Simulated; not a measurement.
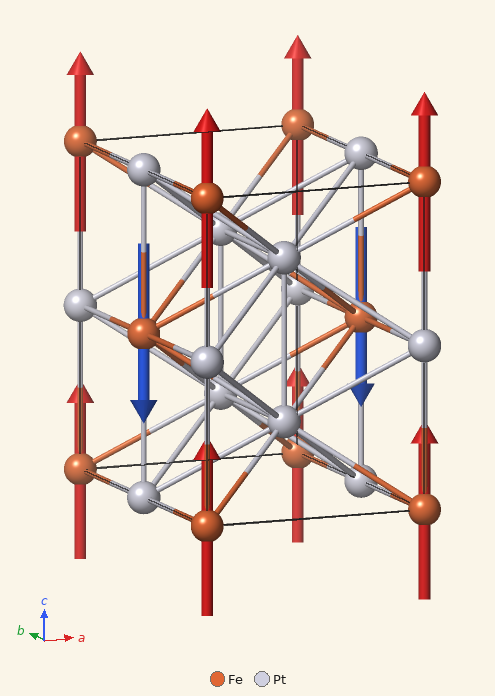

We look at a ball-and-stick model of the crystal slightly off an axis. The cell (the run's own, in a reduced setting) is outlined; an atom on or near a face, edge or corner is repeated at each equivalent position. Arrows are the site magnetic moments above 0.25 μB; longer means larger, and red and blue are up and down (without spin-orbit coupling the axis itself is arbitrary).

This is the state reached for FePt₃. Calculation details: DFT PBE, scalar-relativistic, plane waves, PAW; a 420 eV plane-wave basis, k-points about 0.23 Å⁻¹ apart, Gaussian smearing of 0.05 eV, collinear spins.

> How are the moments ordered?

Antiferromagnetic (within this cell). Site moments: 1 Fe +3.2 μB and 1 Fe −3.2 μB. The net spin moment of the whole cell is 0.0 μB.

It goes back to a structure as deposited in the Crystallography Open Database. The cell was then strained or its atoms displaced on purpose. It was relaxed at fixed volume with DFT PBE, scalar-relativistic, plane waves, PAW.

At this level of theory the run's own cell isn't at rest (compressed, at 15 GPa), so its distances can differ from those at equilibrium, the more so the softer the solid, and its magnetic state may change on relaxation.

The PBE fixed-volume relaxation behind this (8 atoms in its input) took 71 s of wall time on 4 threads of Arm Neoverse V2, with a peak memory of 1.3 GiB. The command was `dft run input.yaml --threads 4 --pin off --max-ram 7168MiB --backend cpu --events-out ev --progress --plain --runs-dir out`. The host was shared, and the program was a development build.
